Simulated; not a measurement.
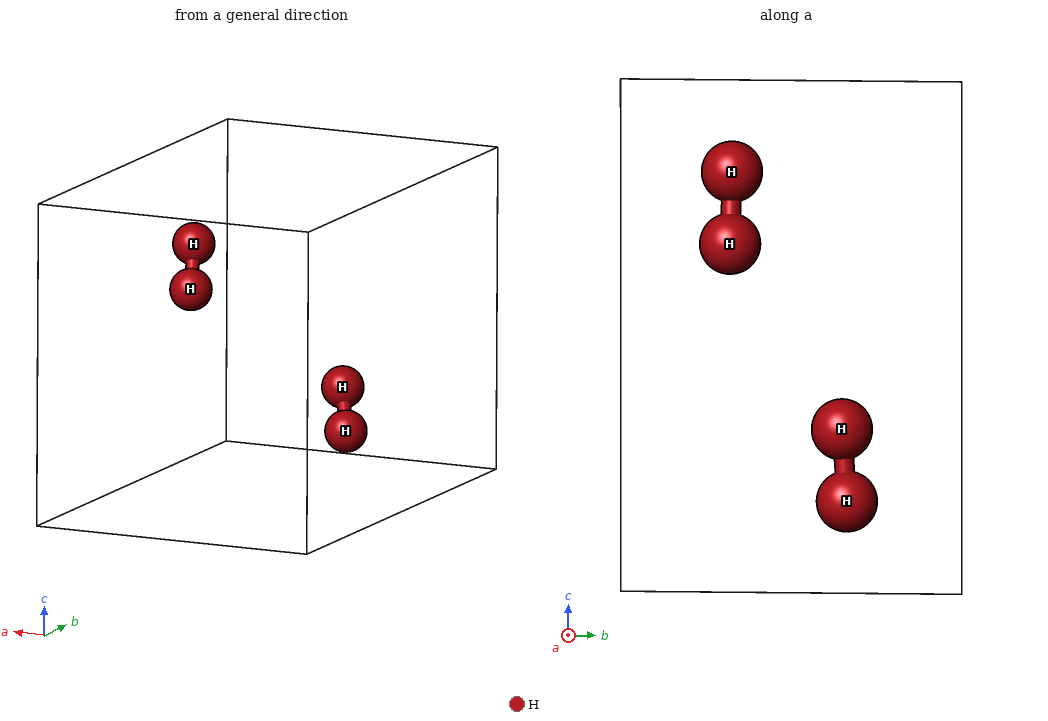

The crystal in a ball-and-stick representation, seen from a general direction and along the a axis. Lines trace the edges of the unit cell. Finite groups of bonded atoms are drawn whole.

Unit-cell dimensions: a = 3.83 Å, b = 3.80 Å, c = 4.94 Å, α = 90.31°, β = 90.27°, γ = 119.98°.

A stick is drawn for H–H up to 0.85 Å (cut-off distances).

How many atoms belong to the cell?

4 (hydrogen), counting shared atoms by their share.

What is the coordination of H?

Each H has one H at about 0.7 Å.

How do the bonded atoms link up through the crystal?

The bonds build separate H2 groups.

Origin of the cell: a structure listed in the Materials Project. The cell was then strained or its atoms displaced on purpose. It went into a calculation with the program.

At this level of theory the cell isn't at rest (force components up to 2.2 eV/Å), so its distances can differ from those at equilibrium, the more so the softer the solid.

Timing: the PBE single point behind this (4 atoms in its input) took 21 s on one thread (processor not recorded). The command was `dft run input.yaml --threads 1 --pin off --max-ram 1331MiB --backend cpu --events-out ev --progress --plain --runs-dir out`. The program was a development build.
